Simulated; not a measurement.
Structure data:

```
C O
1.0
     4.42669    0.00000    0.00000
     0.00000    4.42669    0.00000
     0.00000    0.00000    4.80898
C O
2 4
Direct
  0.50000 0.50000 0.50000
  0.00000 0.00000 0.00000
  0.31325 0.68675 0.50000
  0.68675 0.31325 0.50000
  0.18675 0.18675 0.00000
  0.81325 0.81325 0.00000
```

Interpret the file: composition, symmetry and coordination.

Answer. The solid is CO₂. It is primitive tetragonal, space group P4_2/mnm (No. 136). There are 6 atoms in the cell: 2 C, 4 O. C bonds to two O in a linear arrangement at 1.17 Å. O bonds to one C at 1.17 Å. The bonds build separate CO2 groups.

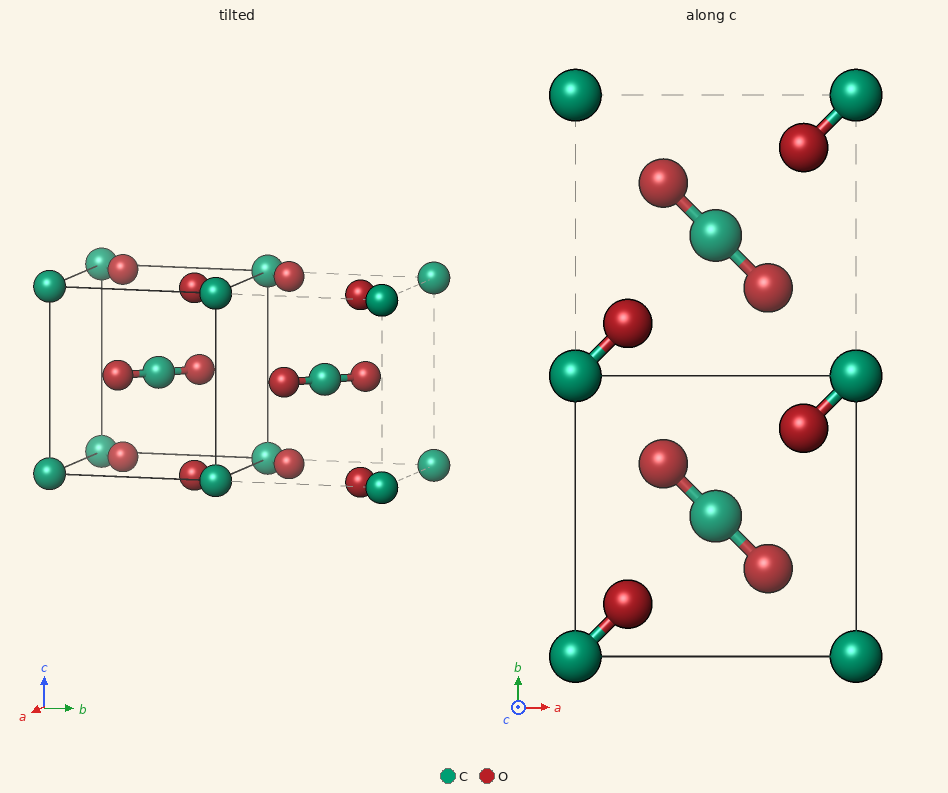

Crystal structure, ball-and-stick style, seen slightly off an axis and along the c axis. Solid lines give the conventional unit cell, repeated here 1×2×1 times.

It goes back to a structure listed in the Materials Project. The final geometry of a relaxation with DFT PBE+D3(BJ), scalar-relativistic, plane waves, PAW is shown.

Run time: a run of the PBE+D3(BJ) cell relaxation behind this (6 atoms in its input) took 28 s on 2 threads of Arm Neoverse V2, with a peak memory of 0.38 GiB. The host was shared, so the time is rough. The program was a development build.
